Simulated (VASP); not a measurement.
## Geometry relaxation, with input and output: Ge (part 1 of 6)

- system: Ge (4 atoms in the cell)
- method: Kohn-Sham DFT of a periodic cell, BLYP with D3, VASP PAW PBE potentials, recommended, no spin polarisation (VASP 6.6.1)

The structure derives from a Materials Project entry. The run did not end well. It belongs to a series of runs on one base structure; here: dispersion = D3.

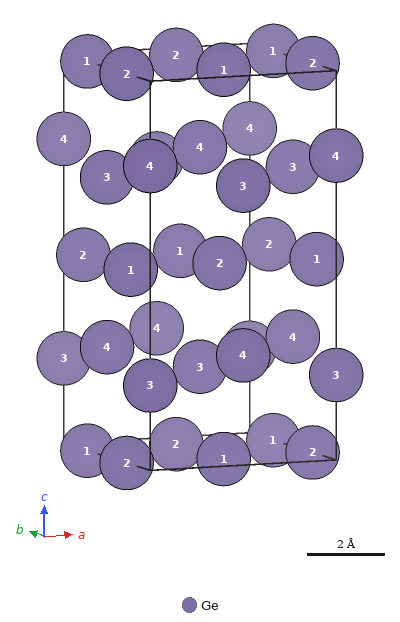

Figure 1. The input geometry (spheres-only view of the cell 4 times as large as that of the calculation, set on its symmetry axes, seen slightly off an axis; atoms are numbered from 1 in the order of the input).

**INCAR**
```
AGGAC = 1.0 ; AGGAX = 1.0
ALDAC = 0.0 ; ALDAX = 1.0
ALGO = Normal ; EDIFF = 1E-7
EDIFFG = -0.005 ; ENCUT = 600
GGA = B5 ; IBRION = 2
ISIF = 3 ; ISMEAR = -1
IVDW = 11 ; LASPH = T
LCHARG = F ; LREAL = F
LWAVE = F ; NELM = 100
NSW = 40 ; PREC = Accurate
SIGMA = 0.05 ; VDW_S6 = 1.0
VDW_S8 = 1.682 ; VDW_SR = 1.094
VDW_SR8 = 1.0
```

**KPOINTS**
```
k-points
0
Gamma
  5 5 5
```

**POSCAR**
```
Ge
1.0
    0.0000000000      2.8857400000      5.1156650000
    2.6304970000      0.0000000000      5.1156650000
    2.6304970000      2.8857400000      0.0000000000
Ge
4
Direct
    0.7264900000      0.2735100000      0.7264900000
    0.2735100000      0.7264900000      0.2735100000
    0.2181330000      0.2181330000      0.7818670000
    0.7818670000      0.7818670000      0.2181330000
```

Run on 1 thread of Intel Xeon (Granite Rapids), 96 GiB of memory available, shared host.

Launched with:
```bash
cat potpaw_PBE.64/Ge_d/POTCAR > POTCAR
mpirun -np 1 vasp_std > vasp.out
```

**OSZICAR**
```
N       E                     dE             d eps       ncg     rms          rms(c)
DAV:   1     0.492332880706E+03    0.49233E+03   -0.30979E+04  2074   0.527E+03
DAV:   2     0.677827559409E+02   -0.42455E+03   -0.41854E+03  1782   0.877E+02
DAV:   3    -0.938523409352E+01   -0.77168E+02   -0.76432E+02  2009   0.220E+02
DAV:   4    -0.135219801445E+02   -0.41367E+01   -0.41022E+01  2034   0.605E+01
DAV:   5    -0.136121035704E+02   -0.90123E-01   -0.90057E-01  2108   0.999E+00    0.248E+00
DAV:   6    -0.136128195801E+02   -0.71601E-03   -0.80906E-02  3007   0.846E+00    0.145E+00
DAV:   7    -0.136238584825E+02   -0.11039E-01   -0.53472E-02  2090   0.361E+00    0.349E-01
DAV:   8    -0.136261459618E+02   -0.22875E-02   -0.94991E-03  2033   0.162E+00    0.109E-01
DAV:   9    -0.136262509019E+02   -0.10494E-03   -0.15081E-03  2435   0.138E+00    0.303E-02
DAV:  10    -0.136263103589E+02   -0.59457E-04   -0.41418E-04  2043   0.662E-01    0.142E-02
DAV:  11    -0.136263075270E+02    0.28319E-05   -0.12527E-04  2411   0.279E-01    0.563E-03
DAV:  12    -0.136263081731E+02   -0.64603E-06   -0.20191E-05  2304   0.148E-01    0.175E-03
DAV:  13    -0.136263090963E+02   -0.92328E-06   -0.61494E-06  2146   0.353E-02    0.134E-03
DAV:  14    -0.136263088041E+02    0.29223E-06   -0.62263E-07  1815   0.213E-02    0.474E-04
DAV:  15    -0.136263087220E+02    0.82073E-07   -0.23240E-07  1200   0.112E-02
   1 F= -.14912982E+02 E0= -.14901413E+02  d E =-.149130E+02
       N       E                     dE             d eps       ncg     rms          rms(c)
DAV:   1    -0.163551271890E+02   -0.27288E+01   -0.42665E+01  2339   0.112E+02    0.923E+00
DAV:   2    -0.144328625676E+02    0.19223E+01   -0.29064E+00  2256   0.250E+01    0.476E+00
DAV:   3    -0.137950445820E+02    0.63782E+00   -0.13880E+00  2301   0.159E+01    0.713E-01
DAV:   4    -0.137587746860E+02    0.36270E-01   -0.11641E-01  2114   0.746E+00    0.300E-01
DAV:   5    -0.137577154327E+02    0.10593E-02   -0.29586E-02  2122   0.460E+00    0.124E-01
DAV:   6    -0.137579439283E+02   -0.22850E-03   -0.42660E-03  2415   0.206E+00    0.726E-02
DAV:   7    -0.137580809170E+02   -0.13699E-03   -0.12796E-03  2340   0.474E-01    0.323E-02
DAV:   8    -0.137580770471E+02    0.38698E-05   -0.14951E-04  2065   0.153E-01    0.670E-03
DAV:   9    -0.137580732346E+02    0.38125E-05   -0.68922E-06  2149   0.239E-01    0.228E-03
DAV:  10    -0.137580735075E+02   -0.27286E-06   -0.52495E-06  2387   0.645E-02    0.953E-04
DAV:  11    -0.137580738354E+02   -0.32793E-06   -0.27565E-06  1834   0.302E-02    0.716E-04
DAV:  12    -0.137580737766E+02    0.58850E-07   -0.13913E-07  1052   0.521E-03
   2 F= -.14981042E+02 E0= -.14968466E+02  d E =-.680599E-01
       N       E                     dE             d eps       ncg     rms          rms(c)
DAV:   1    -0.139521999746E+02   -0.19413E+00   -0.27770E+00  2331   0.263E+01    0.245E+00
DAV:   2    -0.138183100943E+02    0.13389E+00   -0.21223E-01  2256   0.681E+00    0.125E+00
DAV:   3    -0.137747813718E+02    0.43529E-01   -0.88836E-02  2318   0.415E+00    0.217E-01
DAV:   4    -0.137721621588E+02    0.26192E-02   -0.76954E-03  2104   0.226E+00    0.811E-02
DAV:   5    -0.137721325668E+02    0.29592E-04   -0.21928E-03  2137   0.139E+00    0.339E-02
DAV:   6    -0.137721597703E+02   -0.27203E-04   -0.42607E-04  2152   0.499E-01    0.183E-02
DAV:   7    -0.137721665224E+02   -0.67521E-05   -0.80251E-05  2229   0.130E-01    0.774E-03
DAV:   8    -0.137721652365E+02    0.12859E-05   -0.10916E-05  2244   0.119E-01    0.195E-03
DAV:   9    -0.137721652156E+02    0.20813E-07   -0.23299E-06  2177   0.240E-02    0.105E-03
DAV:  10    -0.137721653454E+02   -0.12978E-06   -0.55505E-07  1635   0.163E-02    0.388E-04
DAV:  11    -0.137721653367E+02    0.87039E-08   -0.10570E-07   989   0.150E-02
   3 F= -.14985360E+02 E0= -.14972699E+02  d E =-.723779E-01
       N       E                     dE             d eps       ncg     rms          rms(c)
DAV:   1    -0.144820673229E+02   -0.70990E+00   -0.11156E+01  2341   0.534E+01    0.483E+00
DAV:   2    -0.139582142738E+02    0.52385E+00   -0.81637E-01  2256   0.131E+01    0.248E+00
DAV:   3    -0.137868568261E+02    0.17136E+00   -0.36259E-01  2299   0.816E+00    0.405E-01
DAV:   4    -0.137767624511E+02    0.10094E-01   -0.29956E-02  2069   0.429E+00    0.160E-01
DAV:   5    -0.137765877152E+02    0.17474E-03   -0.90227E-03  2135   0.246E+00    0.668E-02
DAV:   6    -0.137766704731E+02   -0.82758E-04   -0.15074E-03  2235   0.105E+00    0.373E-02
DAV:   7    -0.137767041592E+02   -0.33686E-04   -0.34244E-04  2156   0.212E-01    0.152E-02
DAV:   8    -0.137766985341E+02    0.56251E-05   -0.33961E-05  2258   0.143E-01    0.365E-03
DAV:   9    -0.137766979530E+02    0.58109E-06   -0.68817E-06  2093   0.381E-02    0.165E-03
DAV:  10    -0.137766979995E+02   -0.46528E-07   -0.83827E-07  2032   0.382E-02
   4 F= -.15014441E+02 E0= -.15001714E+02  d E =-.101459E+00
       N       E                     dE             d eps       ncg     rms          rms(c)
DAV:   1    -0.164130171547E+02   -0.26363E+01   -0.45035E+01  2301   0.110E+02    0.936E+00
DAV:   2    -0.144043862870E+02    0.20086E+01   -0.30547E+00  2230   0.245E+01    0.486E+00
DAV:   3    -0.137412511906E+02    0.66314E+00   -0.14958E+00  2276   0.155E+01    0.714E-01
DAV:   4    -0.137033408079E+02    0.37910E-01   -0.11756E-01  2062   0.721E+00    0.313E-01
DAV:   5    -0.137020060176E+02    0.13348E-02   -0.33237E-02  2189   0.392E+00    0.129E-01
DAV:   6    -0.137021239992E+02   -0.11798E-03   -0.38066E-03  2299   0.226E+00    0.760E-02
DAV:   7    -0.137022647599E+02   -0.14076E-03   -0.13318E-03  2540   0.584E-01    0.281E-02
DAV:   8    -0.137022683851E+02   -0.36252E-05   -0.26980E-04  2040   0.272E-01    0.742E-03
DAV:   9    -0.137022664725E+02    0.19127E-05   -0.17176E-05  2172   0.245E-01    0.372E-03
DAV:  10    -0.137022665972E+02   -0.12476E-06   -0.64646E-06  2413   0.393E-02    0.135E-03
DAV:  11    -0.137022667318E+02   -0.13455E-06   -0.12206E-06  1860   0.361E-02    0.500E-04
DAV:  12    -0.137022667105E+02    0.21237E-07   -0.48954E-08   944   0.131E-02
   5 F= -.15048685E+02 E0= -.15036208E+02  d E =-.135703E+00
       N       E                     dE             d eps       ncg     rms          rms(c)
DAV:   1    -0.137227726486E+02   -0.20506E-01   -0.54363E-01  2227   0.110E+01    0.108E+00
DAV:   2    -0.136964165413E+02    0.26356E-01   -0.42775E-02  2239   0.292E+00    0.555E-01
DAV:   3    -0.136879126038E+02    0.85039E-02   -0.17582E-02  2295   0.174E+00    0.971E-02
DAV:   4    -0.136873936213E+02    0.51898E-03   -0.14517E-03  2092   0.827E-01    0.382E-02
DAV:   5    -0.136873751681E+02    0.18453E-04   -0.34435E-04  2066   0.493E-01    0.151E-02
DAV:   6    -0.136873793884E+02   -0.42203E-05   -0.60760E-05  2231   0.188E-01    0.771E-03
DAV:   7    -0.136873802491E+02   -0.86069E-06   -0.11015E-05  2224   0.371E-02    0.247E-03
DAV:   8    -0.136873799636E+02    0.28545E-06   -0.10274E-06  2223   0.203E-02    0.715E-04
DAV:   9    -0.136873800100E+02   -0.46439E-07   -0.14631E-07   971   0.676E-03
   6 F= -.15049482E+02 E0= -.15036988E+02  d E =-.136501E+00
       N       E                     dE             d eps       ncg     rms          rms(c)
DAV:   1    -0.136880704591E+02   -0.69050E-03   -0.12811E-01  2221   0.531E+00    0.528E-01
DAV:   2    -0.136818303346E+02    0.62401E-02   -0.10203E-02  2240   0.143E+00    0.270E-01
DAV:   3    -0.136798200862E+02    0.20102E-02   -0.41226E-03  2295   0.838E-01    0.478E-02
DAV:   4    -0.136796932860E+02    0.12680E-03   -0.34609E-04  2084   0.385E-01    0.185E-02
DAV:   5    -0.136796882412E+02    0.50449E-05   -0.73344E-05  2066   0.236E-01    0.737E-03
DAV:   6    -0.136796891899E+02   -0.94872E-06   -0.12839E-05  2248   0.860E-02    0.367E-03
DAV:   7    -0.136796893492E+02   -0.15937E-06   -0.23812E-06  2131   0.162E-02    0.107E-03
DAV:   8    -0.136796892637E+02    0.85562E-07   -0.13328E-07   985   0.727E-03
   7 F= -.15049280E+02 E0= -.15036772E+02  d E =-.136298E+00
       N       E                     dE             d eps       ncg     rms          rms(c)
DAV:   1    -0.136938405912E+02   -0.14151E-01   -0.20726E+00  2697   0.130E+01    0.987E-01
DAV:   2    -0.136740321483E+02    0.19808E-01   -0.49169E-02  2240   0.303E+00    0.525E-01
DAV:   3    -0.136664269975E+02    0.76052E-02   -0.18852E-02  2362   0.199E+00    0.833E-02
DAV:   4    -0.136662444657E+02    0.18253E-03   -0.24062E-03  1979   0.131E+00    0.488E-02
DAV:   5    -0.136661694047E+02    0.75061E-04   -0.71463E-04  2172   0.481E-01    0.228E-02
DAV:   6    -0.136661708731E+02   -0.14683E-05   -0.10107E-04  1877   0.195E-01    0.967E-03
DAV:   7    -0.136661714278E+02   -0.55477E-06   -0.11249E-05  2760   0.625E-02    0.359E-03
DAV:   8    -0.136661711327E+02    0.29515E-06   -0.15530E-06  2096   0.293E-02    0.109E-03
DAV:   9    -0.136661711122E+02    0.20507E-07   -0.35227E-07  1428   0.888E-03
   8 F= -.15052635E+02 E0= -.15040447E+02  d E =-.335545E-02
       N       E                     dE             d eps       ncg     rms          rms(c)
DAV:   1    -0.136642748106E+02    0.18963E-02   -0.12009E-01  2683   0.305E+00    0.239E-01
DAV:   2    -0.136631149363E+02    0.11599E-02   -0.29003E-03  2248   0.725E-01    0.127E-01
DAV:   3    -0.136626698268E+02    0.44511E-03   -0.10808E-03  2363   0.481E-01    0.205E-02
DAV:   4    -0.136626583196E+02    0.11507E-04   -0.14701E-04  1964   0.296E-01    0.118E-02
DAV:   5    -0.136626527085E+02    0.56111E-05   -0.38175E-05  2171   0.121E-01    0.537E-03
DAV:   6    -0.136626527480E+02   -0.39428E-07   -0.63784E-06  1862   0.440E-02    0.225E-03
DAV:   7    -0.136626527874E+02   -0.39392E-07   -0.61102E-07  1702   0.182E-02
   9 F= -.15052718E+02 E0= -.15040585E+02  d E =-.343819E-02
       N       E                     dE             d eps       ncg     rms          rms(c)
DAV:   1    -0.136686464466E+02   -0.59937E-02   -0.24505E-01  2433   0.401E+00    0.289E-01
DAV:   2    -0.136671828725E+02    0.14636E-02   -0.67363E-03  2193   0.994E-01    0.154E-01
DAV:   3    -0.136665252336E+02    0.65764E-03   -0.17376E-03  2331   0.617E-01    0.255E-02
DAV:   4    -0.136665176102E+02    0.76234E-05   -0.26547E-04  1941   0.365E-01    0.146E-02
DAV:   5    -0.136665138499E+02    0.37603E-05   -0.56466E-05  2221   0.146E-01    0.644E-03
DAV:   6    -0.136665143927E+02   -0.54285E-06   -0.92167E-06  1912   0.587E-02    0.261E-03
DAV:   7    -0.136665143488E+02    0.43903E-07   -0.12743E-06  2452   0.273E-02    0.117E-03
DAV:   8    -0.136665144225E+02   -0.73625E-07   -0.21883E-07  1161   0.879E-03
  10 F= -.15055062E+02 E0= -.15043061E+02  d E =-.234383E-02
       N       E                     dE             d eps       ncg     rms          rms(c)
DAV:   1    -0.136962121457E+02   -0.29698E-01   -0.21800E+00  2337   0.117E+01    0.867E-01
DAV:   2    -0.136834279041E+02    0.12784E-01   -0.63296E-02  2194   0.295E+00    0.466E-01
DAV:   3    -0.136774991484E+02    0.59288E-02   -0.15965E-02  2340   0.206E+00    0.782E-02
DAV:   4    -0.136774549075E+02    0.44241E-04   -0.27395E-03  2053   0.113E+00    0.455E-02
DAV:   5    -0.136774009917E+02    0.53916E-04   -0.54901E-04  2197   0.424E-01    0.204E-02
DAV:   6    -0.136774033610E+02   -0.23693E-05   -0.74459E-05  1966   0.128E-01    0.793E-03
DAV:   7    -0.136774030067E+02    0.35426E-06   -0.73497E-06  2475   0.920E-02    0.337E-03
DAV:   8    -0.136774031704E+02   -0.16375E-06   -0.19708E-06  2488   0.297E-02    0.906E-04
DAV:   9    -0.136774032470E+02   -0.76594E-07   -0.24761E-07  1243   0.665E-03
  11 F= -.15061638E+02 E0= -.15049843E+02  d E =-.892015E-02
       N       E                     dE             d eps       ncg     rms          rms(c)
DAV:   1    -0.137699225012E+02   -0.92519E-01   -0.86117E+00  2274   0.228E+01    0.173E+00
DAV:   2    -0.137202565765E+02    0.49666E-01   -0.26017E-01  2212   0.586E+00    0.946E-01
DAV:   3    -0.136960218429E+02    0.24235E-01   -0.67138E-02  2331   0.570E+00    0.166E-01
DAV:   4    -0.136963976898E+02   -0.37585E-03   -0.16276E-02  2185   0.248E+00    0.102E-01
DAV:   5    -0.136960311283E+02    0.36656E-03   -0.37267E-03  2148   0.973E-01    0.512E-02
DAV:   6    -0.136960003248E+02    0.30803E-04   -0.20942E-04  2659   0.199E-01    0.186E-02
DAV:   7    -0.136960029314E+02   -0.26066E-05   -0.49029E-05  2162   0.789E-02    0.448E-03
DAV:   8    -0.136960037357E+02   -0.80422E-06   -0.68089E-06  2142   0.312E-02    0.111E-03
DAV:   9    -0.136960036655E+02    0.70140E-07   -0.13257E-07  1230   0.118E-02
  12 F= -.15071497E+02 E0= -.15059208E+02  d E =-.187791E-01
       N       E                     dE             d eps       ncg     rms          rms(c)
DAV:   1    -0.140023399048E+02   -0.30634E+00   -0.33880E+01  2223   0.438E+01    0.342E+00
DAV:   2    -0.138236606570E+02    0.17868E+00   -0.10860E+00  2326   0.139E+01    0.196E+00
DAV:   3    -0.137239309183E+02    0.99730E-01   -0.34932E-01  2345   0.118E+01    0.351E-01
DAV:   4    -0.137241599380E+02   -0.22902E-03   -0.71687E-02  2098   0.354E+00    0.225E-01
DAV:   5    -0.137225603443E+02    0.15996E-02   -0.17886E-02  2135   0.191E+00    0.121E-01
DAV:   6    -0.137222933594E+02    0.26698E-03   -0.14360E-03  2262   0.725E-01    0.405E-02
DAV:   7    -0.137222943756E+02   -0.10162E-05   -0.21293E-04  1999   0.532E-01    0.108E-02
DAV:   8    -0.137222965062E+02   -0.21306E-05   -0.35399E-05  2724   0.134E-01    0.517E-03
DAV:   9    -0.137222968500E+02   -0.34378E-06   -0.54148E-06  2306   0.722E-02    0.141E-03
DAV:  10    -0.137222968840E+02   -0.34015E-07   -0.36460E-06  1973   0.295E-02    0.587E-04
DAV:  11    -0.137222967988E+02    0.85216E-07   -0.28549E-07  1527   0.158E-02
  13 F= -.15070152E+02 E0= -.15057528E+02  d E =-.174336E-01
       N       E                     dE             d eps       ncg     rms          rms(c)
DAV:   1    -0.138162182533E+02   -0.93921E-01   -0.12249E+01  2623   0.315E+01    0.200E+00
DAV:   2    -0.137411578390E+02    0.75060E-01   -0.26370E-01  2152   0.731E+00    0.107E+00
DAV:   3    -0.137101754041E+02    0.30982E-01   -0.87223E-02  2334   0.462E+00    0.171E-01
DAV:   4    -0.137094375603E+02    0.73784E-03   -0.10238E-02  2052   0.331E+00    0.102E-01
DAV:   5    -0.137091351710E+02    0.30239E-03   -0.44484E-03  2180   0.915E-01    0.477E-02
DAV:   6    -0.137091189794E+02    0.16192E-04   -0.28899E-04  2404   0.303E-01    0.218E-02
DAV:   7    -0.137091190556E+02   -0.76128E-07   -0.30031E-05  2297   0.102E-01    0.691E-03
DAV:   8    -0.137091173649E+02    0.16907E-05   -0.97838E-06  2155   0.838E-02    0.196E-03
DAV:   9    -0.137091174789E+02   -0.11398E-06   -0.21798E-06  1960   0.220E-02    0.130E-03
DAV:  10    -0.137091175029E+02   -0.24012E-07   -0.52706E-07  1638   0.110E-02
  14 F= -.15075059E+02 E0= -.15062286E+02  d E =-.223408E-01
       N       E                     dE             d eps       ncg     rms          rms(c)
DAV:   1    -0.137083149739E+02    0.80250E-03   -0.11777E+00  2051   0.691E+00    0.162E-01
DAV:   2    -0.137094344118E+02   -0.11194E-02   -0.16002E-02  2356   0.127E+00    0.102E-01
DAV:   3    -0.137092090117E+02    0.22540E-03   -0.77779E-04  2316   0.793E-01    0.225E-02
DAV:   4    -0.137092205717E+02   -0.11560E-04   -0.21759E-04  2348   0.300E-01    0.969E-03
DAV:   5    -0.137092218569E+02   -0.12853E-05   -0.35440E-05  2162   0.718E-02    0.584E-03
DAV:   6    -0.137092224075E+02   -0.55060E-06   -0.29422E-06  2122   0.243E-02    0.164E-03
DAV:   7    -0.137092223976E+02    0.98898E-08   -0.81023E-07  1884   0.103E-02
  15 F= -.15078864E+02 E0= -.15066404E+02  d E =-.380521E-02
       N       E                     dE             d eps       ncg     rms          rms(c)
DAV:   1    -0.137012569704E+02    0.79654E-02   -0.10644E+01  2050   0.210E+01    0.502E-01
DAV:   2    -0.137122916291E+02   -0.11035E-01   -0.15871E-01  2223   0.378E+00    0.300E-01
DAV:   3    -0.137104489719E+02    0.18427E-02   -0.70347E-03  2616   0.213E+00    0.712E-02
DAV:   4    -0.137105165977E+02   -0.67626E-04   -0.19484E-03  2688   0.129E+00    0.288E-02
DAV:   5    -0.137105607761E+02   -0.44178E-04   -0.49510E-04  2010   0.243E-01    0.200E-02
```

The BLYP+D3 cell relaxation behind this (4 atoms in its input) lasted 31 min of wall time on one MPI rank of Intel Xeon 6975P-C (Granite Rapids). The machine was shared with other jobs.
